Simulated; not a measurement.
**Nudged elastic band of CuSi32 (charge +1) (part 3 of 3)**

CuSi32 (defect cell, 33 atoms in the cell, total charge +1); DFT PBE, scalar-relativistic, plane waves, PAW, no spin polarisation; cutoff 420 eV, 2×2×2 k-mesh, Gaussian smearing of 0.02 eV. The structure derives from a Materials Project entry. It belongs to a series of runs on one base structure; here: climbing-image band for the jump of Cu by 2.34 A.

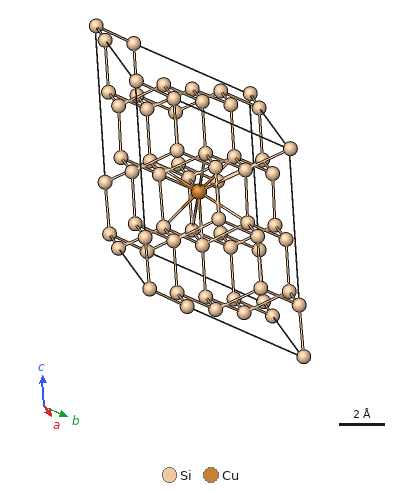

*The structure as given in the input (ball-and-stick view of the cell of the calculation, seen slightly off an axis).*

## The last band as extended XYZ, continued
```
33
Lattice="5.4701 -5.4701 -5.4701 -5.4701 -5.4701 5.4701 -5.4701 5.4701 -5.4701" Properties=species:S:1:pos:R:3:forces:R:3 image=3 energy=-26976.33123
Si   -1.3834   -6.8302    1.3599    0.0010   0.0058  -0.0058
Si   -1.4024    1.3396   -6.8100    0.0018  -0.0035   0.0035
Si   -1.2799   -1.3444   -4.1256    0.0328   0.0026  -0.0040
Si   -4.0973   -4.0976    1.3763   -0.0043  -0.0030  -0.0037
Si   -1.3695   -4.1008   -1.3696   -0.0007   0.0007  -0.0008
Si    1.3764   -1.3730   -1.3727   -0.0038   0.0043   0.0029
Si   -4.1102    1.3831   -4.1102   -0.0059  -0.0011  -0.0059
Si   -6.8427   -1.3766    1.3727    0.0030   0.0037  -0.0043
Si   -4.1256   -1.3445   -1.2802   -0.0033   0.0026   0.0321
Si   -1.3399    1.4022   -1.3399    0.0036  -0.0018   0.0035
Si   -1.3726   -1.3730    1.3763    0.0030   0.0043  -0.0037
Si   -4.1258   -4.1906   -4.1257   -0.0038  -0.0346  -0.0045
Si   -6.8099    1.3396   -1.4024    0.0036  -0.0035   0.0015
Si    1.3728   -1.3766   -6.8428   -0.0043   0.0038   0.0030
Si    1.3763   -4.0976   -4.0974   -0.0037  -0.0030  -0.0042
Si    1.3599   -6.8302   -1.3835   -0.0059   0.0058   0.0010
Si   -2.7440   -5.4753    2.7296    0.0038   0.0029   0.0043
Si   -8.2105   -2.7263    0.0050    0.0043  -0.0038  -0.0030
Si   -2.7121    0.0873   -2.7121    0.0030   0.0318   0.0027
Si   -5.4651   -2.7299    2.7261   -0.0030  -0.0043   0.0037
Si   -2.7275   -2.7427    0.0157    0.0059  -0.0059  -0.0011
Si   -5.4979   -5.5050   -5.4980   -0.0036   0.0015  -0.0035
Si   -5.4651    2.7437   -2.7404   -0.0030  -0.0037   0.0043
Si   -2.7275   -5.4861   -2.7276    0.0059   0.0010   0.0058
Si   -5.4978    0.0275    0.0347   -0.0036   0.0035  -0.0018
Si   -2.7440   -8.2000    0.0050    0.0037  -0.0042  -0.0030
Si    2.7297   -5.4753   -2.7441    0.0043   0.0030   0.0038
Si   -5.5579   -2.7581   -2.7119   -0.0332  -0.0042   0.0028
Si   -2.7119   -2.7582   -5.5580    0.0035  -0.0046  -0.0345
Si   -5.4353   -5.4425   -0.0279   -0.0018   0.0036  -0.0035
Si    0.0158   -2.7427   -2.7276   -0.0010  -0.0059   0.0059
Si    0.0019   -5.4722    0.0018    0.0007  -0.0008   0.0008
Cu   -3.4190   -2.0524   -3.4198    0.0011   0.0068   0.0057
33
Lattice="5.4701 -5.4701 -5.4701 -5.4701 -5.4701 5.4701 -5.4701 5.4701 -5.4701" Properties=species:S:1:pos:R:3:forces:R:3 image=4 energy=-26976.35193
Si   -1.3863   -6.8359    1.3656   -0.0027   0.0007  -0.0007
Si   -1.4144    1.3295   -6.7998    0.0048  -0.0086   0.0086
Si   -1.3077   -1.3589   -4.1112    0.0048  -0.0049   0.0038
Si   -4.1022   -4.0968    1.3684   -0.0021  -0.0034  -0.0045
Si   -1.3666   -4.1037   -1.3666    0.0065  -0.0066   0.0065
Si    1.3684   -1.3681   -1.3735   -0.0046   0.0021   0.0033
Si   -4.1044    1.3860   -4.1045   -0.0009   0.0027  -0.0008
Si   -6.8435   -1.3686    1.3679    0.0033   0.0045  -0.0021
Si   -4.1112   -1.3590   -1.3078    0.0041  -0.0048   0.0046
Si   -1.3299    1.4140   -1.3299    0.0087  -0.0049   0.0086
Si   -1.3735   -1.3681    1.3684    0.0033   0.0021  -0.0045
Si   -4.1113   -4.1628   -4.1113    0.0040  -0.0062   0.0036
Si   -6.7998    1.3295   -1.4144    0.0088  -0.0086   0.0046
Si    1.3679   -1.3687   -6.8436   -0.0021   0.0046   0.0033
Si    1.3684   -4.0968   -4.1022   -0.0045  -0.0034  -0.0021
Si    1.3657   -6.8360   -1.3863   -0.0008   0.0007  -0.0027
Si   -2.7499   -5.4735    2.7259    0.0024   0.0021   0.0053
Si   -8.2142   -2.7204    0.0032    0.0053  -0.0024  -0.0021
Si   -2.6976    0.0932   -2.6976    0.0094   0.0324   0.0093
Si   -5.4669   -2.7262    2.7202   -0.0021  -0.0052   0.0023
Si   -2.7258   -2.7445    0.0082    0.0074  -0.0075  -0.0048
Si   -5.4844   -5.4890   -5.4844    0.0039   0.0018   0.0040
Si   -5.4669    2.7496   -2.7441   -0.0021  -0.0024   0.0052
Si   -2.7258   -5.4786   -2.7258    0.0074   0.0047   0.0074
Si   -5.4843    0.0140    0.0188    0.0038  -0.0039  -0.0020
Si   -2.7499   -8.1963    0.0032    0.0024  -0.0052  -0.0021
Si    2.7260   -5.4735   -2.7500    0.0053   0.0021   0.0025
Si   -5.5639   -2.7727   -2.6972   -0.0341  -0.0111   0.0097
Si   -2.6972   -2.7728   -5.5639    0.0102  -0.0115  -0.0349
Si   -5.4513   -5.4560   -0.0143   -0.0021  -0.0039   0.0039
Si    0.0082   -2.7445   -2.7258   -0.0047  -0.0074   0.0074
Si    0.0057   -5.4761    0.0057    0.0087  -0.0087   0.0086
Cu   -3.6455   -1.8262   -3.6459   -0.0516   0.0599  -0.0492
33
Lattice="5.4701 -5.4701 -5.4701 -5.4701 -5.4701 5.4701 -5.4701 5.4701 -5.4701" Properties=species:S:1:pos:R:3:forces:R:3 image=5 energy=-26976.40240
Si   -1.3859   -6.8433    1.3730   -0.0028  -0.0036   0.0035
Si   -1.4155    1.3264   -6.7967    0.0080  -0.0086   0.0087
Si   -1.3410   -1.3669   -4.1034   -0.0130  -0.0049   0.0044
Si   -4.1056   -4.0964    1.3631    0.0005  -0.0037  -0.0034
Si   -1.3682   -4.1022   -1.3681    0.0084  -0.0083   0.0083
Si    1.3630   -1.3647   -1.3738   -0.0035  -0.0006   0.0036
Si   -4.0972    1.3857   -4.0972    0.0034   0.0029   0.0035
Si   -6.8439   -1.3633    1.3646    0.0036   0.0034   0.0006
Si   -4.1034   -1.3669   -1.3410    0.0043  -0.0048  -0.0130
Si   -1.3269    1.4150   -1.3269    0.0087  -0.0080   0.0086
Si   -1.3738   -1.3647    1.3631    0.0036  -0.0005  -0.0035
Si   -4.1034   -4.1294   -4.1034    0.0044   0.0125   0.0042
Si   -6.7968    1.3264   -1.4154    0.0088  -0.0086   0.0079
Si    1.3645   -1.3633   -6.8439    0.0006   0.0034   0.0036
Si    1.3630   -4.0964   -4.1055   -0.0034  -0.0037   0.0006
Si    1.3730   -6.8433   -1.3858    0.0035  -0.0037  -0.0028
Si   -2.7507   -5.4703    2.7256    0.0032   0.0006   0.0062
Si   -8.2146   -2.7197    0.0000    0.0063  -0.0032  -0.0006
Si   -2.6891    0.0775   -2.6891    0.0055   0.0000   0.0056
Si   -5.4702   -2.7259    2.7196   -0.0006  -0.0062   0.0030
Si   -2.7277   -2.7426    0.0006    0.0049  -0.0049  -0.0055
Si   -5.4730   -5.4776   -5.4730    0.0073   0.0008   0.0073
Si   -5.4701    2.7504   -2.7444   -0.0006  -0.0031   0.0062
Si   -2.7277   -5.4709   -2.7277    0.0049   0.0055   0.0049
Si   -5.4729    0.0026    0.0074    0.0072  -0.0073  -0.0009
Si   -2.7506   -8.1960   -0.0001    0.0031  -0.0062  -0.0006
Si    2.7256   -5.4703   -2.7507    0.0063   0.0006   0.0032
Si   -5.5482   -2.7814   -2.6886   -0.0015  -0.0072   0.0059
Si   -2.6886   -2.7814   -5.5482    0.0060  -0.0073  -0.0017
Si   -5.4627   -5.4675   -0.0028   -0.0010  -0.0073   0.0072
Si    0.0005   -2.7426   -2.7276   -0.0054  -0.0049   0.0049
Si    0.0050   -5.4753    0.0051    0.0064  -0.0065   0.0063
Cu   -3.8738   -1.5985   -3.8738   -0.0867   0.0934  -0.0863
33
Lattice="5.4701 -5.4701 -5.4701 -5.4701 -5.4701 5.4701 -5.4701 5.4701 -5.4701" Properties=species:S:1:pos:R:3:forces:R:3 image=6 energy=-26976.45026
Si   -1.3814   -6.8388    1.3685   -0.0002  -0.0005   0.0004
Si   -1.4006    1.3342   -6.8042    0.0020   0.0009  -0.0017
Si   -1.3535   -1.3684   -4.1022    0.0003  -0.0004   0.0000
Si   -4.1024   -4.1025    1.3674    0.0000  -0.0002   0.0003
Si   -1.3970   -4.0730   -1.3970    0.0000  -0.0008   0.0002
Si    1.3674   -1.3675   -1.3676    0.0002  -0.0007   0.0003
Si   -4.1019    1.3815   -4.1018    0.0002  -0.0012   0.0004
Si   -6.8376   -1.3673    1.3677    0.0001  -0.0007   0.0000
Si   -4.1025   -1.3684   -1.3534    0.0001  -0.0004   0.0004
Si   -1.3353    1.3995   -1.3354   -0.0005  -0.0020  -0.0002
Si   -1.3676   -1.3675    1.3673    0.0004  -0.0007   0.0003
Si   -4.1024   -4.1170   -4.1021    0.0002   0.0010   0.0002
Si   -6.8045    1.3346   -1.4003   -0.0015   0.0004   0.0020
Si    1.3677   -1.3673   -6.8376   -0.0002  -0.0008   0.0000
Si    1.3675   -4.1025   -4.1025    0.0000  -0.0003   0.0002
Si    1.3683   -6.8388   -1.3814    0.0004  -0.0005   0.0001
Si   -2.7424   -5.4710    2.7341    0.0014  -0.0002   0.0004
Si   -8.2061   -2.7273    0.0011    0.0005  -0.0018  -0.0003
Si   -2.6951    0.0403   -2.6950    0.0029   0.0023   0.0024
Si   -5.4694   -2.7344    2.7275   -0.0003  -0.0004   0.0017
Si   -2.7349   -2.7352    0.0070    0.0002  -0.0001  -0.0006
Si   -5.4693   -5.4773   -5.4693    0.0002   0.0004   0.0004
Si   -5.4691    2.7429   -2.7359   -0.0004  -0.0020   0.0005
Si   -2.7348   -5.4770   -2.7348    0.0000   0.0002   0.0001
Si   -5.4689   -0.0011    0.0073    0.0001  -0.0005  -0.0006
Si   -2.7425   -8.2045    0.0007    0.0015  -0.0005  -0.0001
Si    2.7340   -5.4711   -2.7425    0.0003  -0.0001   0.0015
Si   -5.5119   -2.7765   -2.6937   -0.0001  -0.0020   0.0021
Si   -2.6941   -2.7763   -5.5115    0.0028  -0.0022  -0.0011
Si   -5.4627   -5.4714    0.0013   -0.0008  -0.0004   0.0002
Si    0.0071   -2.7352   -2.7349   -0.0008  -0.0001   0.0002
Si   -0.0368   -5.4333   -0.0368   -0.0029   0.0040  -0.0033
Cu   -4.0967   -1.3782   -4.0958   -0.0060   0.0104  -0.0064
```

This output came from the following input.

## Input file
```yaml
crystal:
  lattice:
    - [5.470093659, -5.470093659, -5.470093659]
    - [-5.470093659, -5.470093659, 5.470093659]
    - [-5.470093659, 5.470093659, -5.470093659]
  atoms:
    - { symbol: Si, position: [0.5000007137, 0.7506264003, 0.0006554648] }
    - { symbol: Si, position: [0.4999895235, 0.000555542, 0.750768607] }
    - { symbol: Si, position: [0.5000228113, 0.242468952, 0.4999861785] }
    - { symbol: Si, position: [0.24919704, 0.7498307905, 0.2492051968] }
    - { symbol: Si, position: [0.5000018438, 0.5000067737, 0.2432758927] }
    - { symbol: Si, position: [0.2501851999, -0.0005860637, -0.000584672] }
    - { symbol: Si, position: [0.2493663384, 0.2493645166, 0.7500316837] }
    - { symbol: Si, position: [0.0006196241, 0.7507378001, 0.5000032498] }
    - { symbol: Si, position: [0.2426601439, 0.5000100394, 0.4999770682] }
    - { symbol: Si, position: [-0.000555632, -0.0005489444, 0.2502383579] }
    - { symbol: Si, position: [-0.0006181634, 0.25018617, -0.0006098631] }
    - { symbol: Si, position: [0.7576168581, 0.7576063351, 0.7575765164] }
    - { symbol: Si, position: [0.0005865176, 0.4999969099, 0.7507301748] }
    - { symbol: Si, position: [0.7507535559, 0.0005895366, 0.4999974342] }
    - { symbol: Si, position: [0.7498799958, 0.2492477423, 0.2492541918] }
    - { symbol: Si, position: [0.7506087797, 0.4999992242, 0.0006469998] }
    - { symbol: Si, position: [0.25000291, 0.749992689, -2.33626e-05] }
    - { symbol: Si, position: [0.2499992863, 1.0000080565, 0.7500025658] }
    - { symbol: Si, position: [0.248799533, 0.2487489478, 0.5001103856] }
    - { symbol: Si, position: [-4.25076e-05, 0.749985728, 0.2499813028] }
    - { symbol: Si, position: [0.2486599342, 0.5000106746, 0.248799004] }
    - { symbol: Si, position: [1.0060644575, 1.0060775571, 1.0061007246] }
    - { symbol: Si, position: [2.6713e-06, 0.2500007758, 0.7499846863] }
    - { symbol: Si, position: [0.7513832016, 0.7513600713, 0.500202095] }
    - { symbol: Si, position: [-0.0058681722, 0.4999934748, 0.5000124704] }
    - { symbol: Si, position: [0.7499858676, 0.999978312, 0.2499886386] }
    - { symbol: Si, position: [0.7499733203, 0.2500099884, -1.15983e-05] }
    - { symbol: Si, position: [0.5000732203, 0.7512762827, 0.7513704616] }
    - { symbol: Si, position: [0.7513027929, 0.5000238621, 0.7513663309] }
    - { symbol: Si, position: [0.4999787487, 0.9939711904, 0.5000130661] }
    - { symbol: Si, position: [0.5000351133, 0.2486577163, 0.248842241] }
    - { symbol: Si, position: [0.4999894561, 0.499997044, -0.0054049033] }
    - { symbol: Cu, position: [0.5004383373, 0.5000798852, 0.5015963763] }
total_charge: 1
basis:
  ecutwfc: 420
  xc_grid: 2
kpoints:
  mp_grid: { grid: [2, 2, 2], shift: [0.5, 0.5, 0.5] }
hamiltonian:
  xc: pbe
scf:
  occupations: { method: gaussian, width: 0.02 }
output:
  forces: true
neb:
  images: 5
  f_tol: 0.05
  max_iterations: 70
  order_check: false
  final_atoms:
    - { symbol: Si, position: [0.5000231303, 0.7513832016, 0.0011811065] }
    - { symbol: Si, position: [0.4999869005, 0.0060644575, 0.7499637329] }
    - { symbol: Si, position: [0.5000505851, 0.248799533, 0.4986891473] }
    - { symbol: Si, position: [0.2500075556, 0.7499858676, 0.249997229] }
    - { symbol: Si, position: [0.4999924121, 0.4999894561, 0.2553943594] }
    - { symbol: Si, position: [0.2500018956, 2.6713e-06, 1.79851e-05] }
    - { symbol: Si, position: [0.2486492596, 0.2486599342, 0.7498609303] }
    - { symbol: Si, position: [-3.66681e-05, 0.7499733203, 0.4999849187] }
    - { symbol: Si, position: [0.2487969376, 0.5000732203, 0.4987027588] }
    - { symbol: Si, position: [-0.005861647, -0.0058681722, 0.2441193573] }
    - { symbol: Si, position: [1.0221e-05, 0.25000291, 2.62727e-05] }
    - { symbol: Si, position: [0.7512789308, 0.7513027929, 0.7499364621] }
    - { symbol: Si, position: [0.0060075583, 0.4999787487, 0.7499656826] }
    - { symbol: Si, position: [0.7499717644, -4.25076e-05, 0.4999761896] }
    - { symbol: Si, position: [0.7499912298, 0.2499992863, 0.2499967206] }
    - { symbol: Si, position: [0.7513773971, 0.5000351133, 0.0011928723] }
    - { symbol: Si, position: [0.2501640193, 0.7507535559, 0.0007561217] }
    - { symbol: Si, position: [0.2491956665, 0.9993818366, 0.7499916997] }
    - { symbol: Si, position: [0.2426501044, 0.2426601439, 0.4926830757] }
    - { symbol: Si, position: [0.0006322535, 0.7498799958, 0.250625804] }
    - { symbol: Si, position: [0.2493743133, 0.5000007137, 0.2493452489] }
    - { symbol: Si, position: [1.0005896077, 1.0005865176, 0.9998563428] }
    - { symbol: Si, position: [-0.0006337505, 0.24919704, 0.7499918433] }
    - { symbol: Si, position: [0.7506095555, 0.7506087797, 0.49996178] }
    - { symbol: Si, position: [-0.0005660185, 0.4999895235, 0.4992209165] }
    - { symbol: Si, position: [0.749881824, 1.0006196241, 0.2506163743] }
    - { symbol: Si, position: [0.7507712635, 0.2501851999, 0.0007698718] }
    - { symbol: Si, position: [0.500010523, 0.7576168581, 0.7500403417] }
    - { symbol: Si, position: [0.7575538593, 0.5000228113, 0.7500366328] }
    - { symbol: Si, position: [0.4999933124, 0.999444368, 0.49920601] }
    - { symbol: Si, position: [0.5000018218, 0.2493663384, 0.2493346547] }
    - { symbol: Si, position: [0.4999950701, 0.5000018438, 0.006725951] }
    - { symbol: Cu, position: [0.5003584522, 0.5004383373, 0.7488419611] }
```

Launched with:
```bash
dft run input.yaml --threads 4 --pin off --max-ram 8192MiB --backend cpu --events-out ev --progress --plain --runs-dir out
```

## Summary

- outcome: converged
- highest image above the start: 0.119 eV
- highest image above the end: 0.119 eV
- electrons treated: 146
- hardware: 4 threads of Intel Xeon @ 2.50GHz (Skylake/Cascade Lake), 16 GiB of memory available, shared host
- wall time: 3.2 min (CPU time 11 min)
- peak memory: 2.4 GiB

## Notes

The order of the saddle point was not checked.
